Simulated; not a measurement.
# Two runs on AlN

System: AlN (F-43m, 2 atoms in the cell).
Method of the first run: Kohn-Sham DFT of a periodic cell, BLYP, built-in PAW, no spin polarisation.

The structure derives from a Materials Project entry. Text and figures count atoms from 1; the logs count them from 0 in places.

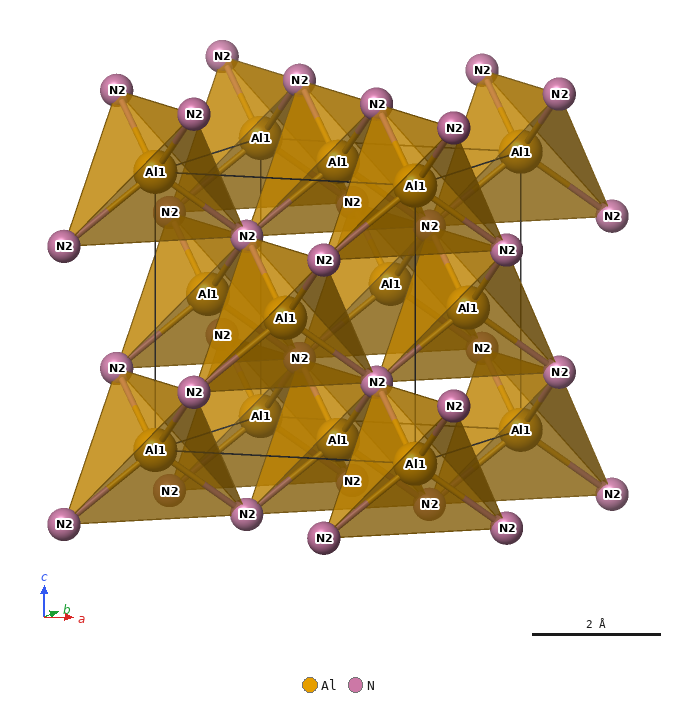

The structure as given in the input (polyhedral view of the cell 4 times as large as that of the calculation, set on its symmetry axes, seen slightly off an axis; polyhedra are completed across the faces of the cell; atoms are numbered from 1 in the order of the input).

### Input file, the first run
```yaml
crystal:
  lattice:
    - [0.0, 2.1984575146, 2.1984575146]
    - [2.1984575146, 0.0, 2.1984575146]
    - [2.1984575146, 2.1984575146, 0.0]
  atoms:
    - { symbol: Al, position: [0.0, 0.0, 0.0] }
    - { symbol: "N", position: [0.25, 0.25, 0.25] }
hamiltonian:
  xc: blyp
  pseudopotentials: { kind: paw }
kpoints:
  mp_grid: { grid: [10, 10, 10] }
scf:
  occupations: { method: fermi_dirac, width: 0.05 }
output:
  forces: true
  stress: true
  eigenvalues: true
```

Launched with:
```bash
dft run input.yaml --threads 2 --pin off --max-ram 5120MiB --backend cpu --events-out ev --progress --plain --runs-dir out
```

Hardware: 2 threads of Arm Neoverse V2, 24 GiB of memory available, shared host.

### Output, shortened to warnings, some set-up lines, iterations and results (the first run)
```
Basis set: ecut = 420 eV, 411 PW (Γ), exchange–correlation on 48×48×48 points (8 copies of the dense FFT grid, shifted against one another)
Symmetry: 24 space group operations
k-points: 47 of 1000 (time reversal used)
Initial density: superposition of atomic densities (neutral atoms: chi_scale 0, normalization atom), corrected by the library's trained network
[...]
SCF iter   1: F=—  HF=-929.104902 eV  |F-HF|=—  |Δ(HF+E_count)|=         —  Δρ=1.96e-2  dr2=7.54e-2  ethr=1.77e-3  ⟨swp⟩=4.9  Hψ=2765  notcnv=0
SCF iter   2: F=—  HF=-929.086321 eV  |F-HF|=—  |Δ(HF+E_count)|=   1.86e-2  Δρ=7.88e-3  dr2=1.21e-2  ethr=9.42e-4  ⟨swp⟩=2.8  Hψ=1106  notcnv=0
SCF iter   3: F=—  HF=-929.082676 eV  |F-HF|=—  |Δ(HF+E_count)|=   3.65e-3  Δρ=1.06e-3  dr2=2.06e-4  ethr=1.52e-4  ⟨swp⟩=2.4  Hψ=692  notcnv=0
SCF iter   4: F=—  HF=-929.082685 eV  |F-HF|=—  |Δ(HF+E_count)|=   8.74e-6  Δρ=8.28e-5  dr2=7.45e-7  ethr=2.58e-6  ⟨swp⟩=2.7  Hψ=582  notcnv=0
SCF iter   5: F=—  HF=-929.082679 eV  |F-HF|=—  |Δ(HF+E_count)|=   5.58e-6  Δρ=1.51e-5  dr2=2.83e-8  ethr=9.31e-9  ⟨swp⟩=2.7  Hψ=575  notcnv=0
SCF iter   6: F=-929.082679 eV  HF=-929.082679 eV  |F-HF|=1.06e-10  |Δ(HF+E_count)|=   7.20e-8  Δρ=5.63e-7  dr2=3.60e-11  ethr=3.54e-10  ⟨swp⟩=1.9  Hψ=1235  notcnv=0
SCF 1 converged in 6 iterations: F = -929.082679 eV  dr2 = 3.60e-11
SCF converged after 6 iterations
Free energy (F): -929.082679 eV
Harris-Foulkes:  -929.082679 eV  (|F-HF|=1.06e-10)
Internal energy: -929.082679 eV  (E = F + TS)
E sigma→0 (E₀):  -929.082679 eV
Fermi energy:    9.037337 eV
--- Per-component energies (eV) ---
  E_band       = 17.591700
  E_kinetic    = 159.746060
  E_local      = -228.151867  (includes V_loc(G=0)·N_el)
  E_nonlocal   = 56.571370
  E_hartree    = 79.521389
  E_xc         = -100.144548
  E_vxc        = -105.626706  (∫ρ·V_xc dr)
  E_paw        = -601.987434  (= ΣΔE_a)
  E_vpaw       = -23.989995  (= ΣTr[D̂ρ^β])
  E_aug_tail   = 0.000098  (compensation charges beyond the density's cutoff)
  E_ewald      = -294.652159
  E_core_change = 0.014411  (= ΣΔE_core)
  E_smearing   = -0.000000  (= −TS)
  E_closure    = 0.000000  (closes the sum)
  Σ components = -929.082679   (vs F -929.082679, Δ=0.00e0)
--- Forces (eV/Å), atoms counted from 1 ---
  atom   1  Al     0.00000000    -0.00000000     0.00000000
  atom   2  N     -0.00000000     0.00000000    -0.00000000
  max |Σ_I F_I| component: 1.30e-16 eV/Å
--- Stress (GPa, compression-positive) ---
        3.668514       0.000000      -0.000000
        0.000000       3.668514       0.000000
        0.000000       0.000000       3.668514
  P = ⅓ Tr σ = 3.6685 GPa (36.685 kbar)
```

The input of the second run differs as follows (lines with − go, lines with + come):
```diff
-  xc: blyp
+  xc: hiss
-  mp_grid: { grid: [10, 10, 10] }
+  mp_grid: { grid: [5, 5, 5] }
+  exx: { singularity: none }
```

Predict how the results change.

The total energies belong to different methods, so their difference says nothing on which is more stable or more accurate. The gap on the mesh goes from 3.67 to 5.89 eV. The pressure goes from 3.67 to −7.28 GPa. The functional changes from BLYP to hiss. The SCF takes 10 iterations against 6. The irreducible k-points go from 47 to 10.

### Output, shortened to warnings, some set-up lines, iterations and results (the second run)
```
Warning: output.stress: scf.convergence.dr2_threshold = 1e-7 eV (the SCF's general default) is looser than the 2e-10 eV advised for a printed stress (1e-10 eV for each atom of the cell: 2). What an SCF threshold leaves in a stress goes as its square root, and in the free energy as the threshold itself, and one threshold admits the most on a small cell: of the crystals measured, under no hybrid …
Warning: output.stress: scf.exx.energy_threshold = 1e-6 eV is looser than the 2e-8 eV advised for a stress under a hybrid functional (1e-8 eV for each atom of the cell: 2). Every SCF of the exchange loop can meet its threshold on dr2 while the loop round them stops early: no threshold on dr2 bounds what that leaves in the stress. Set scf.exx.energy_threshold to 2e-8 eV or tighter. The threshold …
Basis set: ecut = 420 eV, 411 PW (Γ), exchange–correlation on 48×48×48 points (8 copies of the dense FFT grid, shifted against one another)
Symmetry: 24 space group operations
k-points: 10 of 125 (time reversal used)
Initial density: superposition of atomic densities (neutral atoms: chi_scale 0, normalization atom), corrected by the library's trained network
[...]
SCF iter   1: F=—  HF=-924.962184 eV  |F-HF|=—  |Δ(HF+E_count)|=         —  Δρ=4.98e-3  dr2=4.79e-3  ethr=1.77e-3  ⟨swp⟩=6.9  Hψ=399  notcnv=0
SCF iter   2: F=-924.960595 eV  HF=-924.961133 eV  |F-HF|=5.37e-4  |Δ(HF+E_count)|=   1.05e-3  Δρ=1.88e-3  dr2=6.95e-4  ethr=5.98e-5  ⟨swp⟩=3.1  Hψ=206  notcnv=0
SCF 1 stopped early in 2 iterations: F = -924.960595 eV  dr2 = 6.95e-4
SCF iter   1: F=—  HF=-926.461115 eV  |F-HF|=—  |Δ(HF+E_count)|=         —  Δρ=7.58e-3  dr2=1.38e-2  ethr=8.68e-5  ⟨swp⟩=5.1  Hψ=345  notcnv=0
SCF iter   2: F=—  HF=-926.456706 eV  |F-HF|=—  |Δ(HF+E_count)|=   4.41e-3  Δρ=4.50e-3  dr2=3.68e-3  ethr=8.68e-5  ⟨swp⟩=3.0  Hψ=187  notcnv=0
SCF iter   3: F=—  HF=-926.466077 eV  |F-HF|=—  |Δ(HF+E_count)|=   9.37e-3  Δρ=2.39e-3  dr2=1.54e-3  ethr=2.34e-5  ⟨swp⟩=2.8  Hψ=145  notcnv=0
SCF iter   4: F=—  HF=-926.465597 eV  |F-HF|=—  |Δ(HF+E_count)|=   4.79e-4  Δρ=3.85e-4  dr2=7.89e-5  ethr=3.86e-7  ⟨swp⟩=3.8  Hψ=300  notcnv=0
SCF iter   5: F=—  HF=-926.465809 eV  |F-HF|=—  |Δ(HF+E_count)|=   2.11e-4  Δρ=3.69e-4  dr2=4.04e-5  ethr=3.31e-7  ⟨swp⟩=3.0  Hψ=142  notcnv=0
SCF iter   6: F=-926.465798 eV  HF=-926.465797 eV  |F-HF|=7.09e-7  |Δ(HF+E_count)|=   1.18e-5  Δρ=3.33e-5  dr2=7.29e-7  ethr=3.31e-7  ⟨swp⟩=3.0  Hψ=144  notcnv=0
SCF 2 stopped early in 6 iterations: F = -926.465798 eV  dr2 = 7.29e-7
SCF iter   1: F=—  HF=-926.465721 eV  |F-HF|=—  |Δ(HF+E_count)|=         —  Δρ=1.36e-5  dr2=2.99e-8  ethr=3.95e-7  ⟨swp⟩=4.3  Hψ=228  notcnv=0
SCF iter   2: F=-926.465721 eV  HF=-926.465721 eV  |F-HF|=1.21e-9  |Δ(HF+E_count)|=   1.02e-7  Δρ=1.03e-5  dr2=8.49e-9  ethr=2.77e-10  ⟨swp⟩=4.3  Hψ=220  notcnv=0
SCF 3 converged in 2 iterations: F = -926.465721 eV  dr2 = 8.49e-9
  Residual-converged pass: ⟨swp⟩=2.9  Hψ=137  notcnv=0  max |occ|·‖R‖ = 1.7e-6 eV (tolerance 2.4e-6 eV)  dr2=8.45e-9  dr2_onsite=1.71e-9  max |Δocc| = 0.0e0
hybrid outer 2: dexx = +5.203e-8 eV, tail = 2.11e-8 eV, Δε = 1.26e-3 eV (about 1.01e-4 eV left of the loop's levels)
hybrid SCF converged: 2 outer / 8 inner (+2 warm-up), last move |dexx| = 5.20e-8 eV, tail = 2.11e-8 eV
Stability not checked: this state was not tested for a lower state beside it, because the functional holds exact exchange (a hybrid, or Hartree-Fock), whose exchange loop this test does not read (fock_operator; see scf.lower_state_search)
Free energy (F): -926.465721 eV
Frozen-core exchange: fock
Harris-Foulkes:  -926.465721 eV  (|F-HF|=1.21e-9)
Internal energy: -926.465721 eV  (E = F + TS)
E sigma→0 (E₀):  -926.465721 eV
Fermi energy:    8.248956 eV
--- Per-component energies (eV) ---
  E_band       = -3.472701
  E_kinetic    = 160.041606
  E_local      = -226.099975  (includes V_loc(G=0)·N_el)
  E_nonlocal   = 54.036953
  E_hartree    = 79.290573
  E_xc         = -76.109380
  E_vxc        = -82.181740  (∫ρ·V_xc dr)
  E_exx        = -23.767295  (= α·E_x^exact, valence–valence)
  E_paw        = -599.189830  (= ΣΔE_a)
  E_vpaw       = -20.315386  (= ΣTr[D̂ρ^β])
  E_aug_tail   = 0.000099  (compensation charges beyond the density's cutoff)
  E_ewald      = -294.652159
  E_core_change = -0.016312  (= ΣΔE_core)
  E_smearing   = -0.000000  (= −TS)
  E_closure    = -0.000000  (closes the sum)
  Σ components = -926.465721   (vs F -926.465721, Δ=0.00e0)
--- Forces (eV/Å), atoms counted from 1 ---
  atom   1  Al     0.00000000    -0.00000000    -0.00000000
  atom   2  N     -0.00000000     0.00000000     0.00000000
  max |Σ_I F_I| component: 1.94e-16 eV/Å
--- Stress (GPa, compression-positive) ---
       -7.282173      -0.000000      -0.000000
        0.000000      -7.282173       0.000000
       -0.000000       0.000000      -7.282173
  P = ⅓ Tr σ = -7.2822 GPa (-72.822 kbar)
```

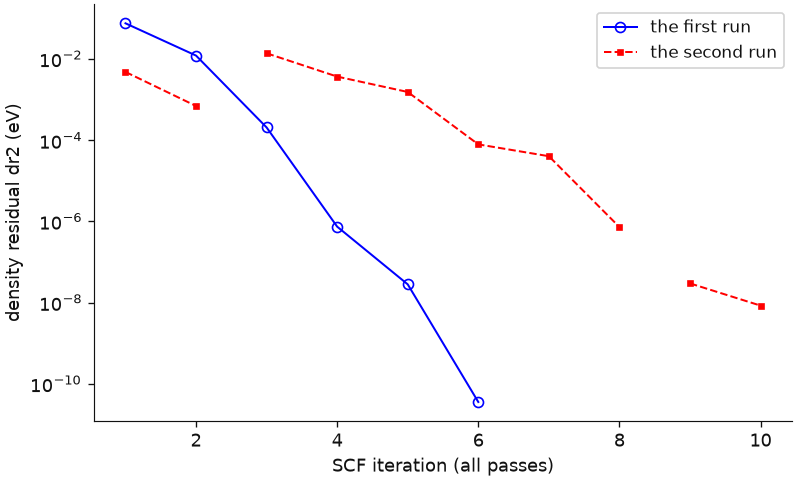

Convergence of the two runs: density residual dr2 against the SCF iteration. A break in a curve parts two SCF passes. The first run takes 6 iterations in all, and the second run takes 10.

### The two runs side by side

| quantity | the first run | the second run |
| --- | --- | --- |
| outcome | converged | converged |
| free energy per atom (eV) | −464.5413 | −463.2329 |
| gap on the mesh (eV) | 3.67 | 5.89 |
| pressure (GPa) | 3.67 | −7.28 |
| largest force (eV/Å) | 0.000 | 0.000 |
| SCF iterations | 6 | 10 |
| irreducible k-points | 47 | 10 |
| plane waves at Γ | 411 | 411 |

For the first run: Points of doubt noted for this run: forces on files of another functional. For the second run: Warnings: the exchange loop's threshold is looser than advised for the stress; the SCF threshold is looser than advised for the printed stress. The cell is under a tension of 7.3 GPa at this level, so it is not at its volume of zero pressure.

Wall times with 2 atoms in the input: BLYP single point, 0.55 s on 2 threads of Arm Neoverse V2; HISS single point, 5.7 s on 2 threads of Arm Neoverse V1. The times give a sense of scale, and aren't a controlled comparison. The machines were shared, so the times are rough. The program was a development build.
